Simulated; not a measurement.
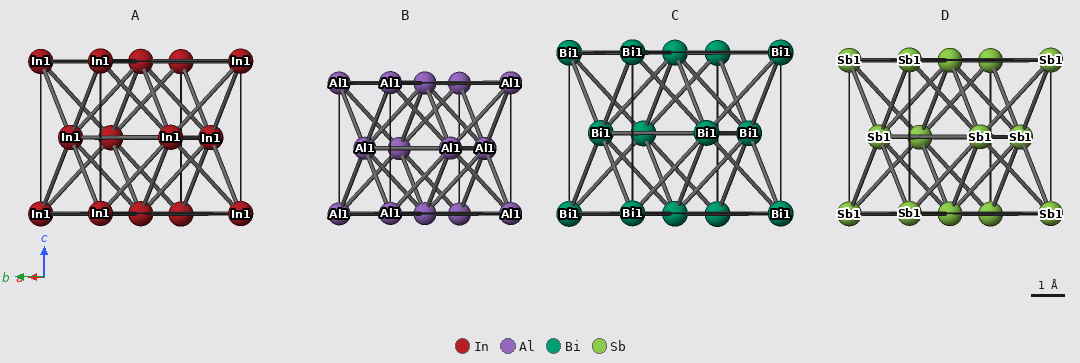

One structure type (space group Fm-3m for the parent) with different elements on its sites, each relaxed in cell and atoms to zero pressure (within 0.1 GPa). The picture is a ball-and-stick view of the conventional cell (4 times the calculation's cell), seen from a free direction. Lengths and directions refer to the drawn axes.

Method: DFT PBEsol, scalar-relativistic, plane waves, PAW. Set-up: plane-wave cutoff 420 eV; occupations gaussian; smearing width 0.1 eV; no spin polarisation. The k-mesh is chosen for each cell (16×16×16, 18×18×18, 14×14×14).

**Give the formulas, and rank the crystals by volume per atom, smallest first.**

B = Al (16.2 Å³), A = In (25.6 Å³), D = Sb (26.2 Å³), C = Bi (30.3 Å³).

Timing: 4 of the runs behind this (PBEsol cell relaxation) took 4.7 to 11 s of wall time each, on one thread of various Arm Neoverse and Intel Xeon processors. The hosts were shared, so the times are rough. The program was a development build.
